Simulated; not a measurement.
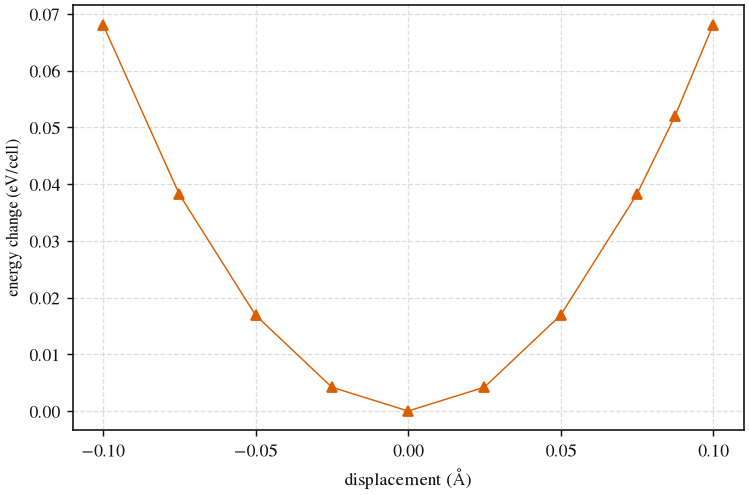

Plotted: energy change against displacement for SnSe, space group P4/nmm (No. 129).

Structure:
```yaml
crystal:
  lattice:
    - [4.28533, 0.00000, 0.00000]
    - [0.00000, 4.28533, 0.00000]
    - [0.00000, 0.00000, 10.99069]
  atoms:
    - { symbol: Sn, position: [0.50000, 0.00000, 0.37223] }
    - { symbol: Sn, position: [0.00000, 0.50000, 0.62777] }
    - { symbol: Se, position: [0.50000, 0.00000, 0.61604] }
    - { symbol: Se, position: [0.00000, 0.50000, 0.38396] }
```

Computed with an electronic-structure code: all atoms of one element of a crystal moved along a line, all else fixed, by plane-wave density functional theory with PAW datasets, free energies less that of the undisturbed cell, pressure positive in compression; scalar-relativistic. Level: PBEsol, no spin polarisation.

wave cutoff 420 eV; k mesh 6×6×4; occupations Gaussian; smearing width 0.05 eV; k shift (0, 0, 0) (mesh steps); start as given; moved element Sn; direction (0, 0, 1) (Cartesian unit vector).

The points at displacement −0.075, −0.025, 0.05 and 0.1 follow from computed ones by symmetry.

From this curve and the settings, what does the calculation give for the force along the direction (sum over moved atoms), pressure and gap on the k mesh at the same points?

The force along the direction (sum over moved atoms) falls from 1.37 eV/Å at displacement −0.1000 Å to −1.37 eV/Å at 0.1000 Å, and changes sign near 0.000 Å. The pressure goes from −0.593 GPa at displacement −0.1000 Å to −0.593 GPa at 0.1000 Å, not monotonically, with a low of −0.690 GPa at 0.0000 Å. The gap on the k mesh stays open and runs from 1.377 eV at displacement −0.1000 Å to 1.377 eV at 0.1000 Å, with its largest value, 1.472 eV, at 0.0000 Å.

| displacement (Å) | force along the direction (sum over moved atoms) (eV/Å) | pressure (GPa) | gap on the k mesh (eV) |
| --- | --- | --- | --- |
| −0.1000 | 1.37 | −0.593 | 1.377 |
| −0.0750 | 1.02 | −0.636 | 1.429 |
| −0.0500 | 0.68 | −0.666 | 1.452 |
| −0.0250 | 0.34 | −0.684 | 1.467 |
| 0.0000 | 0.00 | −0.690 | 1.472 |
| 0.0250 | −0.34 | −0.684 | 1.467 |
| 0.0500 | −0.68 | −0.666 | 1.452 |
| 0.0750 | −1.02 | −0.636 | 1.429 |
| 0.0875 | −1.20 | −0.616 | 1.414 |
| 0.1000 | −1.37 | −0.593 | 1.377 |

Note: reference crystal is not relaxed.

Run times: 6 of the runs behind this (PBEsol single point; inputs of 4 atoms) took 11 to 15 s of wall time each (median 15 s), on one thread (processor not recorded). Launch command: `dft run input.yaml --threads 1 --pin off --max-ram 1228MiB --backend cpu --events-out ev --progress --plain --runs-dir out`. The program was a development build.
